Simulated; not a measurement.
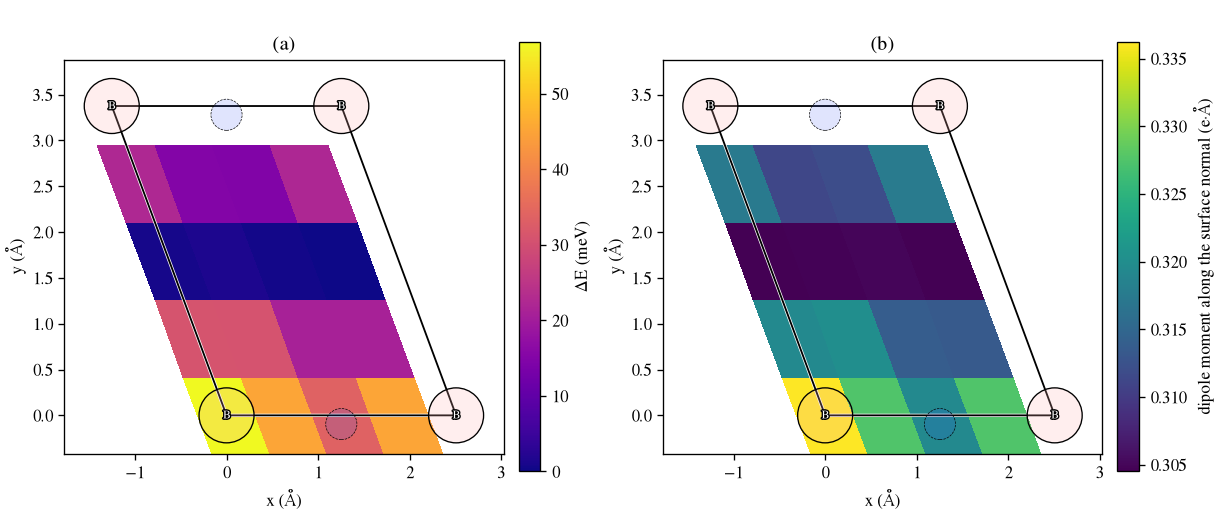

CO on a BN(101) slab cut from the R3m phase, its upper half relaxed before the scan (12 atoms of substrate and one adsorbate in a 2 × 1 cell). CO (O end down) is moved over the surface cell at a fixed height above a rigid substrate; the origin of the map has the adsorbate above B11; the height is held at 2.90 Å. Places are given modulo a cell vector. The map is drawn in real space over the plane of the surface. Grid: 4 × 4 points. Places are given in fractions of the 1 × 1 surface cell. Energies: meV, counted from the lowest grid point. At a fixed height the lowest place need not be the adsorption site. Level of theory: DFT PBE+D3(BJ), scalar-relativistic, plane waves, PAW. Settings: cutoff 420 eV, k-mesh 6×8×1, gaussian smearing 0.05 eV, no spin polarisation.

Panel (a) is the energy and panel (b) the computed dipole moment along the surface normal on the same grid.

Drawn: one coloured cell a grid point, labelled circles for the atoms of the top layer and small ones for the second layer, the outline of one cell of the plane.

**How does the dipole moment along the surface normal vary over the map, and what is it at the lowest grid point?**

It runs from 0.30 e·Å at the trough between two rows of top atoms, (0/4, 2/4) of the cell vectors to 0.34 e·Å at the top site over a surface B atom, (0/4, 0/4) of the cell vectors. At the lowest grid point, (3/4, 2/4) of the cell vectors, it is 0.30 e·Å.

| second ↓, first → | 0/4 | 1/4 | 2/4 | 3/4 |
| --- | --- | --- | --- | --- |
| 3/4 | 0.32 | 0.31 | 0.31 | 0.32 |
| 2/4 | 0.30 | 0.30 | 0.30 | 0.30 |
| 1/4 | 0.32 | 0.32 | 0.31 | 0.31 |
| 0/4 | 0.34 | 0.33 | 0.32 | 0.33 |

PAW datasets: the set soft_1.

The run behind this (14 atoms in its input) took 19 min of wall time on one thread of Intel Xeon Platinum 8488C (Sapphire Rapids). Launch command: `dft run input.yaml --threads 1 --pin off --max-ram 3072MiB --backend cpu --events-out ev --progress --plain --runs-dir out`. The host was shared with other jobs. The program was a development build.
